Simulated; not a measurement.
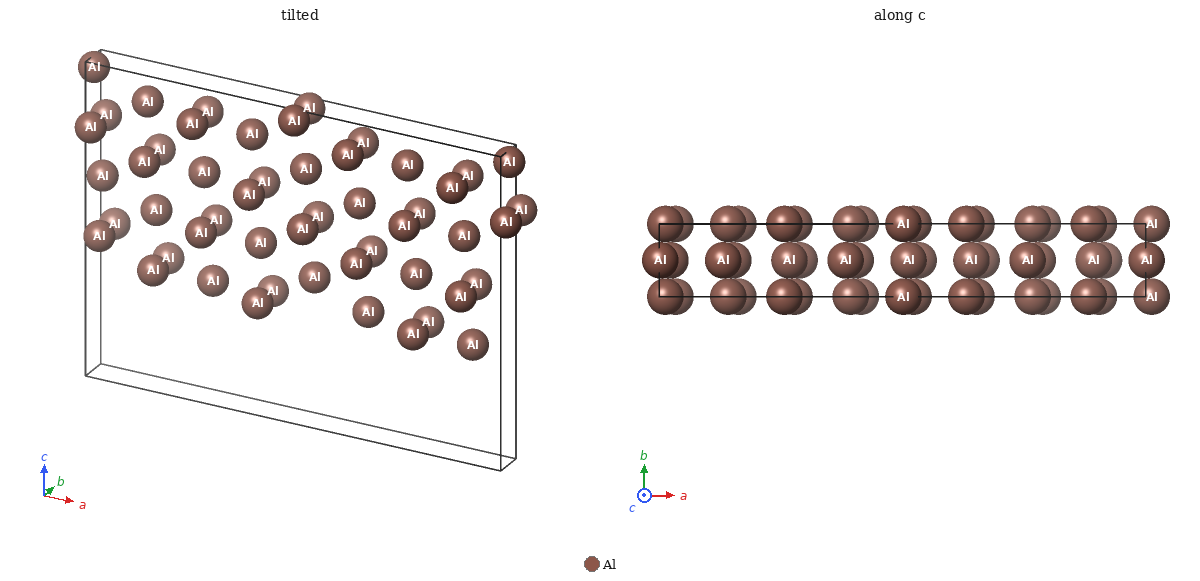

A spheres-only rendering, viewed slightly off an axis and along the c axis. The lines enclose the conventional unit cell; boundary atoms appear with their images.

Describe this structure.

The element is aluminium. Space group Cm (No. 8), lattice base-centred monoclinic. The cell holds 32 atoms.

Origin of the cell: a structure listed in the Materials Project. The crystal was then opened or pressed together across a cut. It was run through an electronic-structure code as a DFT input.

Timing: the PBEsol single point behind this (16 atoms in its input) took 58 s on 2 threads of AMD EPYC 9R45 (Zen 5), with a peak memory of 2.4 GiB. The host was shared with other jobs. The program was a development build.
